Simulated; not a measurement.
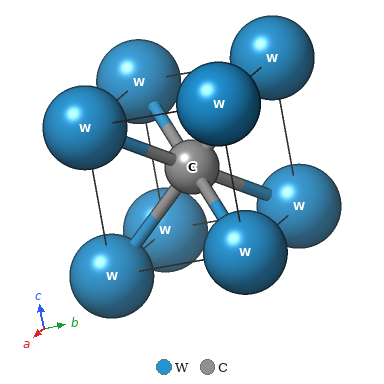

System: WC, space group Fm-3m (No. 225). The picture shows the cell.

Starting cell:
```xyz
2
Lattice="0.0000 2.1727 2.1727 2.1727 0.0000 2.1727 2.1727 2.1727 0.0000" Properties=species:S:1:pos:R:3 pbc="T T T"
W     0.0000    0.0000    0.0000
C     2.1727    2.1727    2.1727
```

Displacement pattern for amplitude 1 (x, y, z for each atom, in the order of the cell):
| atom | x | y | z |
| --- | --- | --- | --- |
| W1 | −0.05 | −0.05 | 0.00 |
| C2 | 0.71 | 0.71 | 0.00 |

Calculation: a normal mode of the cell frozen into a crystal at growing amplitude, by plane-wave density functional theory with PAW datasets, free energies less that of the undisturbed cell, pressure positive in compression; scalar-relativistic. Level: PBEsol, no spin polarisation.

wave cutoff 420 eV; k mesh 24×24×24; occupations Gaussian; smearing width 0.15 eV; k shift (0, 0, 0) (mesh steps); start relaxed.

The points at mode amplitude −0.09, −0.03, 0.06 and 0.12 follow from computed ones by symmetry.

What does the calculation give for the energy change, force along the mode and pressure against mode amplitude? The mode amplitude takes the values −0.120, −0.090, −0.060, −0.030, 0.000, 0.015, 0.030, 0.045, 0.060, 0.075, 0.090, 0.105, 0.120 Å.

The energy rises on both sides of the starting structure, which is therefore a minimum along this path. The energy change is 63.3 meV/cell at mode amplitude −0.120 Å and 63.3 meV/cell at 0.120 Å; the lowest computed point is at mode amplitude 0.000 Å (0.0 meV/cell), in a single well. The force along the mode falls from 1.11 eV/Å at mode amplitude −0.120 Å to −1.11 eV/Å at 0.120 Å, and changes sign near 0.000 Å. The pressure goes from 2.798 GPa at mode amplitude −0.120 Å to 2.798 GPa at 0.120 Å, not monotonically, with a low of 0.014 GPa at 0.000 Å.

```tsv
mode amplitude, largest move (Å)	energy change (meV/cell)	force along the mode (eV/Å)	pressure (GPa)
-0.120	63.3	1.11	2.798
-0.090	34.7	0.80	1.581
-0.060	15.2	0.51	0.713
-0.030	3.8	0.25	0.189
0.000	0.0	0.00	0.014
0.015	0.9	-0.13	0.057
0.030	3.8	-0.25	0.189
0.045	8.5	-0.38	0.408
0.060	15.2	-0.51	0.713
0.075	23.9	-0.65	1.103
0.090	34.7	-0.80	1.581
0.105	47.8	-0.95	2.146
0.120	63.3	-1.11	2.798
```

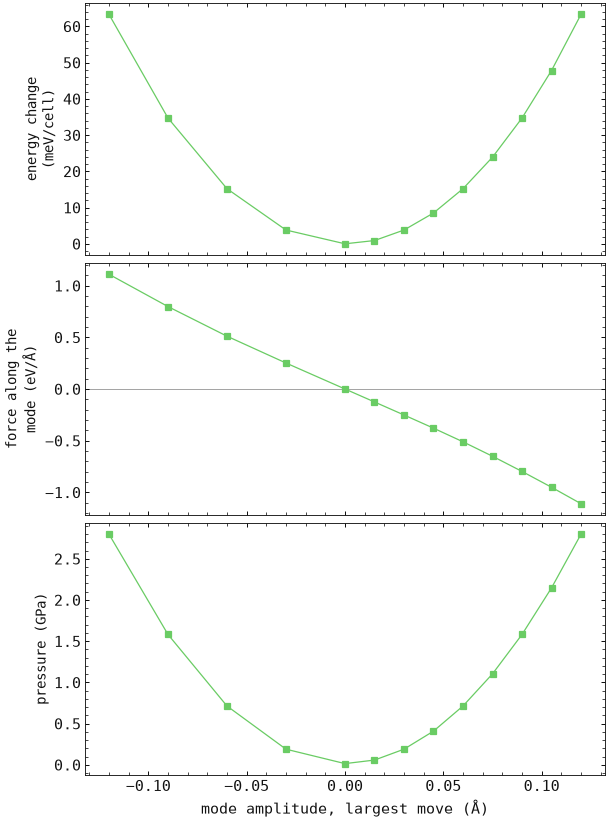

Time and hardware: 9 of the runs behind this (PBEsol single point; inputs of 2 atoms) needed 12 to 78 s of wall time each (median 56 s), on 1 to 2 threads of Arm Neoverse N1 or Arm Neoverse V1. Launch command of the longest: `dft run input.yaml --threads 2 --pin off --max-ram 5120MiB --backend cpu --events-out ev --progress --plain --runs-dir out`. The hosts were shared with other jobs. The program was a development build.
